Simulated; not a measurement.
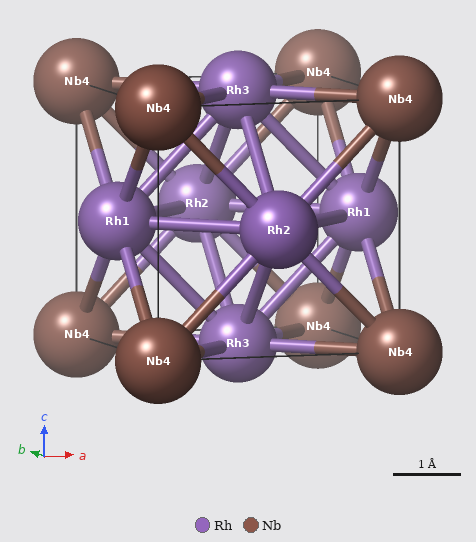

The starting structure (ball-and-stick view of the cell of the calculation, seen slightly off an axis; atoms are numbered from 1 in the order of the input). Near neighbours in the crystal (not all of them lie inside the picture): Rh has 4 Nb at 2.70 Å and 8 Rh at 2.70 Å; Nb has 12 Rh at 2.70 Å.

Run report: NbRh3, geometry relaxation (part 1 of 2)

System: NbRh3 (4 atoms in the cell).
Method: DFT, RPBE, plane waves, PAW, no spin polarisation.

The structure derives from an entry of the Crystallography Open Database. Figures and captions count atoms from 1; the log counts them from 0 in places.

Log:
```
Engine: dft, aarch64-unknown-linux-gnu
Pseudopotentials: kind: paw
Pseudopotential: Rh, paw, valence charge 17, recommended cutoff 420 eV (normal), Rh.paw
Pseudopotential: Nb, paw, valence charge 13, recommended cutoff 420 eV (normal), Nb.paw
Functional definition: RPBE
  parameter kappa = 0.804
  parameter beta = 0.06672455060314922
  exchange = rpbe_x(kappa = kappa, mu = beta*pi^2/3)
  correlation = pbe_c(beta = beta)
Crystal: 4 atoms, lattice volume = 55.571 Å³
Basis set: ecut = 500 eV, 1365 PW (Γ), exchange–correlation on 60×60×60 points (8 copies of the dense FFT grid, shifted against one another)
Bands: 39, of which v1, the nominal top of the filled ones, is band 32 counted from 1 (31 counted from 0)
Symmetry: 48 space group operations
Space group: Pm-3m (ITA 221), of the structure as read, at distance tolerance 1.1e-3 Å
k-points: 10 of 125
Non-local potential: Rh, projectors of the file, l = 0: 3, l = 1: 2, l = 2: 2, l = 3: 1
Non-local potential: Nb, projectors of the file, l = 0: 3, l = 1: 2, l = 2: 2, l = 3: 1
PAW form: soft (Blöchl's): semilocal exchange-correlation on the pseudo side does not see the compensation charge
PAW frozen core: Rh, regenerated for the run's functional, and the local potential with it (the file was generated under x = pbe(κ = 0.804, μ = 0.2195149727645171), c = pbe(β = 0.06672455060314922))
PAW frozen core: Nb, regenerated for the run's functional, and the local potential with it (the file was generated under x = pbe(κ = 0.804, μ = 0.2195149727645171), c = pbe(β = 0.06672455060314922))
PAW one-centre angular grid: Rh, 590 points (default); XC on 64 Gauss nodes
PAW one-centre angular grid: Nb, 590 points (default); XC on 64 Gauss nodes
Initial density: superposition of atomic densities (neutral atoms: chi_scale 0, normalization atom), corrected by the library's trained network
Initial wavefunctions: pseudopotential atomic-orbital guess
Functional: x = rpbe, c = pbe(β = 0.06672455060314922)
SCF iter   1: F=—  HF=-23792.153065 eV  |F-HF|=—  |Δ(HF+E_count)|=         —  Δρ=4.65e-3  dr2=4.07e-3  ethr=1.77e-3  ⟨swp⟩=5.5  Hψ=1345  notcnv=0
preconditioner: auto → Kerker (q_TF=auto, 2.793 Å⁻¹)  [metal: Δε(μ)=0.192 eV  Ē_g=5.737 eV  σ=0.100 eV  W_gap=0.39  n_scr=18 (ndim 8)  ℏωp=28.2 eV  f_vac=0.000  D(μ)=2.50/eV (n_scr^D=26)]
SCF iter   2: F=—  HF=-23792.155503 eV  |F-HF|=—  |Δ(HF+E_count)|=   2.44e-3  Δρ=2.44e-3  dr2=8.36e-4  ethr=6.36e-6  ⟨swp⟩=2.2  Hψ=650  notcnv=0
SCF iter   3: F=—  HF=-23792.155829 eV  |F-HF|=—  |Δ(HF+E_count)|=   3.26e-4  Δρ=3.88e-4  dr2=4.25e-5  ethr=1.31e-6  ⟨swp⟩=2.6  Hψ=677  notcnv=0
SCF iter   4: F=—  HF=-23792.155819 eV  |F-HF|=—  |Δ(HF+E_count)|=   9.59e-6  Δρ=7.34e-5  dr2=4.07e-6  ethr=6.64e-8  ⟨swp⟩=2.0  Hψ=529  notcnv=0
SCF iter   5: F=—  HF=-23792.155818 eV  |F-HF|=—  |Δ(HF+E_count)|=   7.24e-7  Δρ=1.90e-5  dr2=2.06e-7  ethr=6.36e-9  ⟨swp⟩=2.0  Hψ=538  notcnv=0
SCF iter   6: F=-23792.155818 eV  HF=-23792.155818 eV  |F-HF|=1.18e-9  |Δ(HF+E_count)|=   3.09e-8  Δρ=3.49e-6  dr2=5.47e-9  ethr=1.56e-10  ⟨swp⟩=4.1  Hψ=1223  notcnv=0
SCF 1 converged in 6 iterations: F = -23792.155818 eV  dr2 = 5.47e-9
  greatest PAW one-centre occupation: 1.000 electrons in one spin orbital (limit 2), on the Rh atom at site 1 (counted from 0), in its partial waves of l = 0
relax step   1: F+E_penalty+E_count = -23792.15581836 eV  Δ(F+E_penalty+E_count) = +0.000e0 eV  max|allowed force component| = 3.723e-28 eV/Å  Δτ_max = 0.0000 Å  P = +21.717 GPa  Ω = 55.571 Å³  (6 SCF iters, dr2 threshold 1.00e-7 eV, accepted)
Crystal: 4 atoms, lattice volume = 64.101 Å³
Basis set: ecut = 500 eV, 1647 PW (Γ), exchange–correlation on 60×60×60 points (8 copies of the dense FFT grid, shifted against one another)
Initial density: handed on by an earlier stage of this run
Initial wavefunctions: those handed on with the density
iter 1 solved again at ethr=2.40e-3 eV; its pass at ethr=3.10e-3 eV (dr2=1.53e0 eV) is discarded
SCF iter   1: F=—  HF=-23792.400159 eV  |F-HF|=—  |Δ(HF+E_count)|=         —  Δρ=3.58e-2  dr2=1.54e0  ethr=2.40e-3  ⟨swp⟩=1.0  Hψ=1693  notcnv=0
preconditioner: auto → Kerker (q_TF=auto, 2.728 Å⁻¹)  [metal: Δε(μ)=0.059 eV  Ē_g=4.884 eV  σ=0.100 eV  W_gap=0.14  n_scr=26 (ndim 8)  ℏωp=26.2 eV  f_vac=0.000  D(μ)=4.34/eV (n_scr^D=32)]
SCF iter   2: F=—  HF=-23792.283324 eV  |F-HF|=—  |Δ(HF+E_count)|=   1.17e-1  Δρ=1.67e-2  dr2=3.79e-1  ethr=2.40e-3  ⟨swp⟩=1.8  Hψ=408  notcnv=0
SCF iter   3: F=—  HF=-23792.248464 eV  |F-HF|=—  |Δ(HF+E_count)|=   3.49e-2  Δρ=2.31e-3  dr2=5.55e-3  ethr=5.92e-4  ⟨swp⟩=1.9  Hψ=469  notcnv=0
SCF iter   4: F=—  HF=-23792.248438 eV  |F-HF|=—  |Δ(HF+E_count)|=   2.62e-5  Δρ=4.86e-4  dr2=1.24e-4  ethr=8.67e-6  ⟨swp⟩=1.5  Hψ=472  notcnv=0
SCF iter   5: F=—  HF=-23792.248462 eV  |F-HF|=—  |Δ(HF+E_count)|=   2.44e-5  Δρ=1.65e-4  dr2=3.15e-5  ethr=1.94e-7  ⟨swp⟩=2.0  Hψ=704  notcnv=0
SCF iter   6: F=—  HF=-23792.248459 eV  |F-HF|=—  |Δ(HF+E_count)|=   3.10e-6  Δρ=4.79e-5  dr2=1.90e-6  ethr=4.93e-8  ⟨swp⟩=2.0  Hψ=466  notcnv=0
SCF iter   7: F=-23792.248459 eV  HF=-23792.248459 eV  |F-HF|=8.04e-9  |Δ(HF+E_count)|=   1.62e-7  Δρ=8.02e-6  dr2=3.55e-8  ethr=6.25e-10  ⟨swp⟩=5.0  Hψ=1414  notcnv=0
SCF 2 converged in 7 iterations: F = -23792.248459 eV  dr2 = 3.55e-8
  greatest PAW one-centre occupation: 1.000 electrons in one spin orbital (limit 2), on the Rh atom at site 2 (counted from 0), in its partial waves of l = 0
relax step   2: F+E_penalty+E_count = -23792.24845886 eV  Δ(F+E_penalty+E_count) = -9.264e-2 eV  max|allowed force component| = 7.389e-29 eV/Å  Δτ_max = 0.0000 Å  P = -13.306 GPa  Ω = 64.101 Å³  energy of the carried Pulay correction = -2.463e-3 eV  (7 SCF iters, dr2 threshold 4.00e-7 eV, accepted)
Crystal: 4 atoms, lattice volume = 60.569 Å³
Basis set: ecut = 500 eV, 1551 PW (Γ), exchange–correlation on 60×60×60 points (8 copies of the dense FFT grid, shifted against one another)
iter 1 solved again at ethr=2.67e-4 eV; its pass at ethr=3.10e-3 eV (dr2=1.71e-1 eV) is discarded
SCF iter   1: F=—  HF=-23792.446684 eV  |F-HF|=—  |Δ(HF+E_count)|=         —  Δρ=1.26e-2  dr2=1.72e-1  ethr=2.67e-4  ⟨swp⟩=1.0  Hψ=1627  notcnv=0
preconditioner: auto → Kerker (q_TF=auto, 2.753 Å⁻¹)  [metal: Δε(μ)=0.184 eV  Ē_g=5.089 eV  σ=0.100 eV  W_gap=0.38  n_scr=18 (ndim 8)  ℏωp=27.0 eV  f_vac=0.000  D(μ)=2.59/eV (n_scr^D=26)]
SCF iter   2: F=—  HF=-23792.431953 eV  |F-HF|=—  |Δ(HF+E_count)|=   1.47e-2  Δρ=5.90e-3  dr2=4.12e-2  ethr=2.67e-4  ⟨swp⟩=1.1  Hψ=391  notcnv=0
SCF iter   3: F=—  HF=-23792.427925 eV  |F-HF|=—  |Δ(HF+E_count)|=   4.03e-3  Δρ=8.75e-4  dr2=5.59e-4  ethr=6.44e-5  ⟨swp⟩=1.5  Hψ=400  notcnv=0
SCF iter   4: F=—  HF=-23792.427924 eV  |F-HF|=—  |Δ(HF+E_count)|=   5.33e-7  Δρ=1.46e-4  dr2=1.69e-5  ethr=8.74e-7  ⟨swp⟩=2.3  Hψ=582  notcnv=0
SCF iter   5: F=—  HF=-23792.427902 eV  |F-HF|=—  |Δ(HF+E_count)|=   2.28e-5  Δρ=4.18e-5  dr2=1.85e-6  ethr=2.65e-8  ⟨swp⟩=2.3  Hψ=672  notcnv=0
SCF iter   6: F=-23792.427901 eV  HF=-23792.427901 eV  |F-HF|=4.51e-8  |Δ(HF+E_count)|=   2.39e-7  Δρ=1.26e-5  dr2=9.62e-8  ethr=6.25e-10  ⟨swp⟩=5.4  Hψ=1375  notcnv=0
SCF 3 converged in 6 iterations: F = -23792.427901 eV  dr2 = 9.62e-8
relax step   3: F+E_penalty+E_count = -23792.42790123 eV  Δ(F+E_penalty+E_count) = -1.794e-1 eV  max|allowed force component| = 1.420e-29 eV/Å  Δτ_max = 0.0000 Å  P = -2.237 GPa  Ω = 60.569 Å³  energy of the carried Pulay correction = -1.487e-3 eV  (6 SCF iters, dr2 threshold 4.00e-7 eV, accepted)
Crystal: 4 atoms, lattice volume = 60.003 Å³
Basis set: ecut = 500 eV, 1503 PW (Γ), exchange–correlation on 60×60×60 points (8 copies of the dense FFT grid, shifted against one another)
iter 1 solved again at ethr=7.77e-6 eV; its pass at ethr=3.10e-3 eV (dr2=4.97e-3 eV) is discarded
SCF iter   1: F=—  HF=-23792.432731 eV  |F-HF|=—  |Δ(HF+E_count)|=         —  Δρ=2.11e-3  dr2=4.86e-3  ethr=7.77e-6  ⟨swp⟩=2.6  Hψ=1501  notcnv=0
preconditioner: auto → Kerker (q_TF=auto, 2.758 Å⁻¹)  [metal: Δε(μ)=0.188 eV  Ē_g=5.185 eV  σ=0.100 eV  W_gap=0.38  n_scr=18 (ndim 8)  ℏωp=27.1 eV  f_vac=0.000  D(μ)=2.81/eV (n_scr^D=26)]
SCF iter   2: F=—  HF=-23792.432326 eV  |F-HF|=—  |Δ(HF+E_count)|=   4.05e-4  Δρ=9.99e-4  dr2=1.20e-3  ethr=7.59e-6  ⟨swp⟩=1.1  Hψ=391  notcnv=0
SCF iter   3: F=—  HF=-23792.432204 eV  |F-HF|=—  |Δ(HF+E_count)|=   1.22e-4  Δρ=1.44e-4  dr2=1.71e-5  ethr=1.88e-6  ⟨swp⟩=1.5  Hψ=403  notcnv=0
SCF iter   4: F=—  HF=-23792.432182 eV  |F-HF|=—  |Δ(HF+E_count)|=   2.17e-5  Δρ=2.56e-5  dr2=5.04e-7  ethr=2.67e-8  ⟨swp⟩=2.2  Hψ=554  notcnv=0
iter 5 did not close the SCF: its close was put off for the readings that it lacked (scf_convergence_deferred on its scf_iter line)
SCF iter   5: F=-23792.432182 eV  HF=-23792.432182 eV  |F-HF|=3.13e-8  |Δ(HF+E_count)|=   2.65e-8  Δρ=6.42e-6  dr2=4.83e-8  ethr=7.87e-10  ⟨swp⟩=2.5  Hψ=693  notcnv=0
SCF iter   6: F=-23792.432182 eV  HF=-23792.432182 eV  |F-HF|=7.13e-10  |Δ(HF+E_count)|=   6.68e-9  Δρ=1.80e-6  dr2=2.02e-9  ethr=7.55e-11  ⟨swp⟩=2.0  Hψ=1123  notcnv=0
SCF 4 converged in 6 iterations: F = -23792.432182 eV  dr2 = 2.02e-9
relax step   4: F+E_penalty+E_count = -23792.43218221 eV  Δ(F+E_penalty+E_count) = -4.281e-3 eV  max|allowed force component| = 1.867e-29 eV/Å  Δτ_max = 0.0000 Å  P = -0.075 GPa  Ω = 60.003 Å³  energy of the carried Pulay correction = -1.325e-3 eV  (6 SCF iters, dr2 threshold 4.00e-7 eV, accepted)
Crystal: 4 atoms, lattice volume = 59.984 Å³
iter 1 solved again at ethr=8.17e-9 eV; its pass at ethr=3.10e-3 eV (dr2=5.23e-6 eV) is discarded
SCF iter   1: F=—  HF=-23792.432216 eV  |F-HF|=—  |Δ(HF+E_count)|=         —  Δρ=6.92e-5  dr2=5.31e-6  ethr=8.17e-9  ⟨swp⟩=2.9  Hψ=1548  notcnv=0
preconditioner: auto → Kerker (q_TF=auto, 2.758 Å⁻¹)  [metal: Δε(μ)=0.176 eV  Ē_g=5.194 eV  σ=0.100 eV  W_gap=0.36  n_scr=18 (ndim 8)  ℏωp=27.1 eV  f_vac=0.000  D(μ)=2.86/eV (n_scr^D=26)]
SCF iter   2: F=—  HF=-23792.432192 eV  |F-HF|=—  |Δ(HF+E_count)|=   2.39e-5  Δρ=3.28e-5  dr2=1.32e-6  ethr=8.17e-9  ⟨swp⟩=1.1  Hψ=391  notcnv=0
SCF iter   3: F=—  HF=-23792.432192 eV  |F-HF|=—  |Δ(HF+E_count)|=   1.34e-7  Δρ=4.66e-6  dr2=2.01e-8  ethr=2.07e-9  ⟨swp⟩=1.5  Hψ=403  notcnv=0
iter 4 did not close the SCF: its close was put off for the readings that it lacked (scf_convergence_deferred on its scf_iter line)
SCF iter   4: F=-23792.432192 eV  HF=-23792.432192 eV  |F-HF|=3.49e-10  |Δ(HF+E_count)|=   1.38e-9  Δρ=9.23e-7  dr2=7.03e-10  ethr=3.14e-11  ⟨swp⟩=2.0  Hψ=480  notcnv=0
iter 5 did not close the SCF: its close was put off for the readings that it lacked (scf_convergence_deferred on its scf_iter line)
SCF iter   5: F=-23792.432192 eV  HF=-23792.432192 eV  |F-HF|=4.37e-11  |Δ(HF+E_count)|=  4.73e-11  Δρ=2.65e-7  dr2=6.95e-11  ethr=1.10e-12  ⟨swp⟩=2.4  Hψ=624  notcnv=0
SCF iter   6: F=-23792.432192 eV  HF=-23792.432192 eV  |F-HF|=3.64e-12  |Δ(HF+E_count)|=  1.46e-11  Δρ=8.20e-8  dr2=4.65e-12  ethr=1.00e-12  ⟨swp⟩=1.0  Hψ=820  notcnv=0
SCF 5 converged in 6 iterations: F = -23792.432192 eV  dr2 = 4.65e-12
  greatest PAW one-centre occupation: 1.000 electrons in one spin orbital (limit 2), on the Rh atom at site 0 (counted from 0), in its partial waves of l = 0
relax step   5: F+E_penalty+E_count = -23792.43219198 eV  Δ(F+E_penalty+E_count) = -9.775e-6 eV  max|allowed force component| = 1.775e-29 eV/Å  Δτ_max = 0.0000 Å  P = -0.001 GPa  Ω = 59.984 Å³  energy of the carried Pulay correction = -1.320e-3 eV  (6 SCF iters, dr2 threshold 1.39e-8 eV, accepted)
Initial wavefunctions: pseudopotential atomic-orbital guess (no wavefunctions were taken with the density)
iter 1 solved again at ethr=1.65e-7 eV; its pass at ethr=3.10e-3 eV (dr2=1.06e-4 eV) is discarded
SCF iter   1: F=—  HF=-23792.429522 eV  |F-HF|=—  |Δ(HF+E_count)|=         —  Δρ=1.58e-3  dr2=2.88e-5  ethr=1.65e-7  ⟨swp⟩=3.0  Hψ=2229  notcnv=0
preconditioner: auto → Kerker (q_TF=auto, 2.758 Å⁻¹)  [metal: Δε(μ)=0.176 eV  Ē_g=5.194 eV  σ=0.100 eV  W_gap=0.36  n_scr=18 (ndim 8)  ℏωp=27.1 eV  f_vac=0.000  D(μ)=2.87/eV (n_scr^D=26)]
SCF iter   2: F=—  HF=-23792.432772 eV  |F-HF|=—  |Δ(HF+E_count)|=   3.25e-3  Δρ=8.01e-4  dr2=7.41e-6  ethr=4.49e-8  ⟨swp⟩=1.7  Hψ=400  notcnv=0
SCF iter   3: F=—  HF=-23792.433851 eV  |F-HF|=—  |Δ(HF+E_count)|=   1.08e-3  Δρ=1.47e-5  dr2=6.37e-8  ethr=1.16e-8  ⟨swp⟩=1.2  Hψ=392  notcnv=0
SCF iter   4: F=—  HF=-23792.433850 eV  |F-HF|=—  |Δ(HF+E_count)|=   1.28e-6  Δρ=3.29e-6  dr2=2.71e-9  ethr=9.95e-11  ⟨swp⟩=2.7  Hψ=737  notcnv=0
SCF iter   5: F=—  HF=-23792.433850 eV  |F-HF|=—  |Δ(HF+E_count)|=   3.18e-9  Δρ=5.63e-7  dr2=8.64e-11  ethr=4.23e-12  ⟨swp⟩=2.1  Hψ=551  notcnv=0
SCF iter   6: F=—  HF=-23792.433850 eV  |F-HF|=—  |Δ(HF+E_count)|=  6.55e-11  Δρ=2.90e-7  dr2=5.91e-11  ethr=1.00e-12  ⟨swp⟩=4.0  Hψ=1369  notcnv=0
SCF iter   7: F=-23792.433850 eV  HF=-23792.433850 eV  |F-HF|=1.46e-11  |Δ(HF+E_count)|=    0.00e0  Δρ=6.52e-8  dr2=2.99e-12  ethr=1.00e-12  ⟨swp⟩=2.8  Hψ=1185  notcnv=0
SCF 6 converged in 7 iterations: F = -23792.433850 eV  dr2 = 2.99e-12
relax step   6: F+E_penalty+E_count = -23792.43384989 eV  Δ(F+E_penalty+E_count) = -1.658e-3 eV  max|allowed force component| = 3.524e-29 eV/Å  Δτ_max = 0.0000 Å  P = +0.024 GPa  Ω = 59.984 Å³  stress off target by 2.36e-2 GPa  SCF on the basis re-selected at this cell (its energy is not comparable with the rows above)  (7 SCF iters)
```

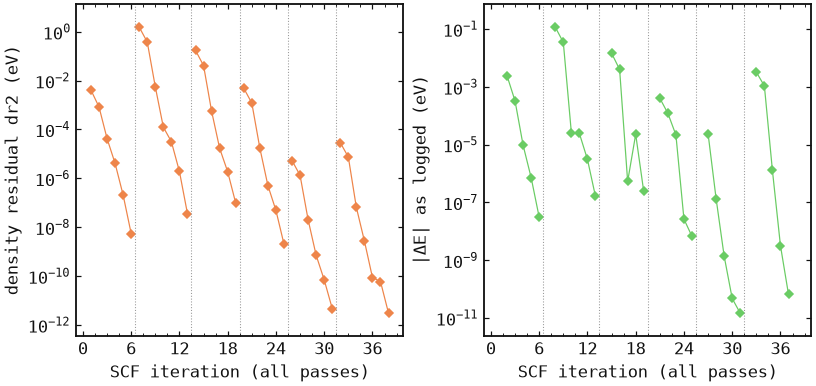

Convergence of the self-consistent field: density residual dr2 and size of the energy change against the SCF iteration. The dotted lines part the SCF passes of the relaxation: geometry steps, rejected trials and re-solves on a re-selected basis. The 6 passes take 6 to 7 iterations each, 38 in all.

Time and hardware: the run behind this (4 atoms in its input) took 18 s of wall time on one thread of Arm Neoverse N1. The command was `dft run input.yaml --threads 1 --pin off --max-ram 2560MiB --backend cpu --events-out ev --progress --plain --runs-dir out`. The host was shared, and the program was a development build.
